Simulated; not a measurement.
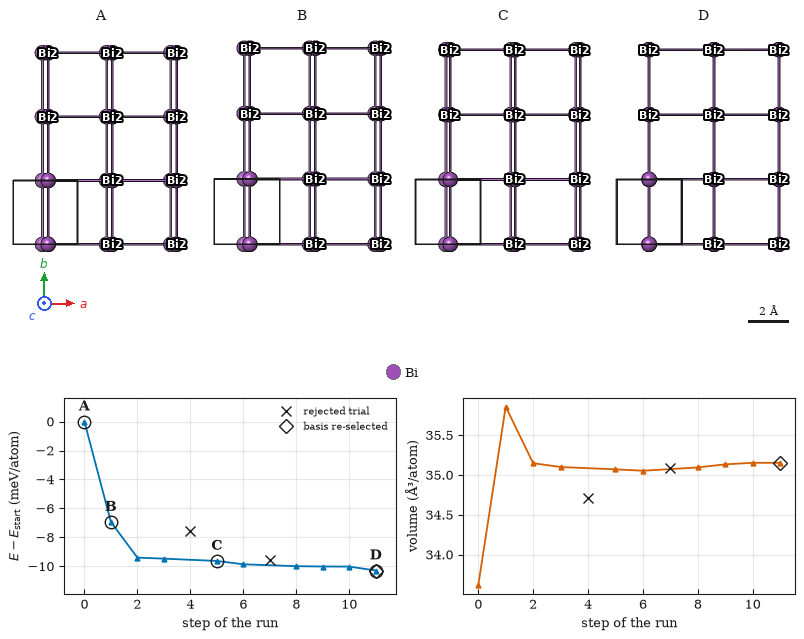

Frames of a relaxation of a crystal of Bi (set up in P2/m), marked on the history of the run. A ball-and-stick model of the cell of the calculation, repeated 3 × 3 × 1 with one cell outlined, seen along the c axis.

Theory: DFT PBE, scalar-relativistic, plane waves, PAW. Set-up: plane-wave cutoff 420 eV; k-point mesh 14 × 14 × 8; occupations gaussian; smearing width 0.1 eV; no spin polarisation; cell and atoms relaxed; force threshold 0.005 eV/Å; at most 80 steps.

Q: Describe the path.

A: After 8 accepted moves (11 points after the start) the energy has fallen by 10.3 meV per atom. The largest force component goes from 0.012 to 0.00013 eV/Å. The pressure goes from 2.19 to −0.01 GPa. The line search rejected the trial steps at points 4, 7 of the run, counted from 0. At 1 point the geometry stayed and the basis and grid were re-selected for the new cell (energy shift of 0.3 meV per atom at most each time). The largest moves relative to the cell, 0.15 Å, are those of Bi atoms. The drawn cell changes as follows: a 3.238 → 3.275 Å (+1.1 %), b 3.222 → 3.275 Å (+1.6 %), c 6.444 → 6.556 Å (+1.7 %), β 90.7° → 90.0°; the volume changes by +4.6 %. Near-neighbour distances that change, for instance: Bi–Bi 3.222 → 3.275 Å, Bi–Bi 3.244 → 3.278 Å. Among the angles between lasting bonds that change: Bi–Bi–Bi 169.8° → 179.9°, Bi–Bi–Bi 95.8° → 90.0°, Bi–Bi–Bi 84.2° → 90.0°. The space group (tolerance 0.01 Å) goes from P2/m (No. 10) to Pm-3m (No. 221). Energy changes below include the shifts from bases selected anew. From step 0 to 1: volume +6.7 %, energy −6.9 meV per atom. From step 1 to 5: Bi atoms move most (0.04 Å), volume −2.2 %, energy −2.7 meV per atom. From step 5 to 11: Bi atoms move most (0.10 Å), volume +0.2 %, energy −0.7 meV per atom.

```json
{"step": "0", "E − E(0), meV/atom": "0.00", "largest force component, eV/Å": "0.0115", "pressure, GPa": "2.19", "volume, Å³/atom": "33.614", "note": ""}
{"step": "1", "E − E(0), meV/atom": "-6.94", "largest force component, eV/Å": "0.0064", "pressure, GPa": "-0.95", "volume, Å³/atom": "35.858", "note": ""}
{"step": "2", "E − E(0), meV/atom": "-9.40", "largest force component, eV/Å": "0.0017", "pressure, GPa": "-0.08", "volume, Å³/atom": "35.148", "note": ""}
{"step": "3", "E − E(0), meV/atom": "-9.47", "largest force component, eV/Å": "0.0029", "pressure, GPa": "0.00", "volume, Å³/atom": "35.100", "note": ""}
{"step": "4", "E − E(0), meV/atom": "-7.56", "largest force component, eV/Å": "0.0224", "pressure, GPa": "0.59", "volume, Å³/atom": "34.712", "note": "rejected"}
{"step": "5", "E − E(0), meV/atom": "-9.63", "largest force component, eV/Å": "0.0050", "pressure, GPa": "0.06", "volume, Å³/atom": "35.071", "note": ""}
{"step": "6", "E − E(0), meV/atom": "-9.86", "largest force component, eV/Å": "0.0044", "pressure, GPa": "0.11", "volume, Å³/atom": "35.054", "note": ""}
{"step": "7", "E − E(0), meV/atom": "-9.55", "largest force component, eV/Å": "0.0086", "pressure, GPa": "0.07", "volume, Å³/atom": "35.084", "note": "rejected"}
{"step": "8", "E − E(0), meV/atom": "-9.99", "largest force component, eV/Å": "0.0035", "pressure, GPa": "0.07", "volume, Å³/atom": "35.095", "note": ""}
{"step": "9", "E − E(0), meV/atom": "-10.01", "largest force component, eV/Å": "0.0018", "pressure, GPa": "0.02", "volume, Å³/atom": "35.134", "note": ""}
{"step": "10", "E − E(0), meV/atom": "-10.02", "largest force component, eV/Å": "0.0001", "pressure, GPa": "0.00", "volume, Å³/atom": "35.153", "note": ""}
{"step": "11", "E − E(0), meV/atom": "-10.29", "largest force component, eV/Å": "0.0001", "pressure, GPa": "-0.01", "volume, Å³/atom": "35.153", "note": "same geometry, new basis"}
```

Cost: a run of the PBE cell relaxation behind this (2 atoms in its input) needed 6.9 min on one thread of Arm Neoverse V1, with a peak memory of 0.73 GiB. The command was `dft run input.yaml --threads 1 --pin off --max-ram 2560MiB --backend cpu --events-out ev --progress --plain --runs-dir out`. The host was shared, so the time is rough. The program was a development build.
